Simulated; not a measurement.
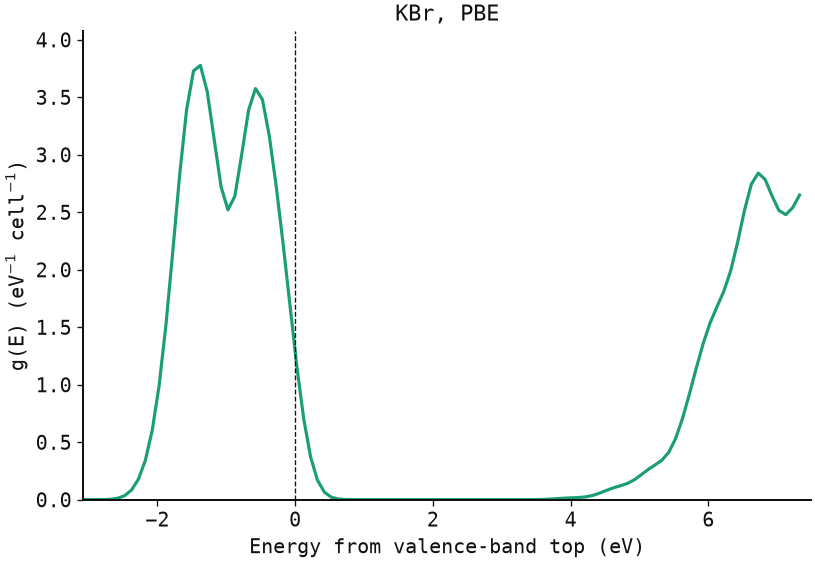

Density of states. Energies are counted from the top of the valence band. The DOS curve is built from the levels of the k mesh with Gaussians 0.55 eV wide, which also blur the band edges; ripples of that width can come from the mesh.

System: CsCl-type KBr, space group Pm-3m, 2 atoms in the cell, relaxed with r2SCAN.

```xyz
2
Lattice="3.9759 0.0000 0.0000 0.0000 3.9759 0.0000 0.0000 0.0000 3.9759" Properties=species:S:1:pos:R:3 pbc="T T T"
K     0.0000    0.0000    0.0000
Br    1.9879    1.9879    1.9879
```

Level of theory: PBE, built-in PAW set, no spin polarisation, no spin-orbit coupling, 6×6×6 k mesh, 420 eV cutoff.

Q: Is there a gap at the Fermi level, and how wide?

A: There is a gap; over the k points computed it is 4.02 eV (indirect; the smallest direct gap on the k mesh is 4.30 eV).

Spin-orbit coupling is left out, which matters for Br. LDA, GGA and most meta-GGA functionals understate gaps. The usual form of KBr is rocksalt.

Run time: the PBE band structure behind this (2 atoms in its input) took 1 s on 2 threads of Arm Neoverse V2, with a peak memory of 0.28 GiB. The host was shared with other jobs. The program was a development build.
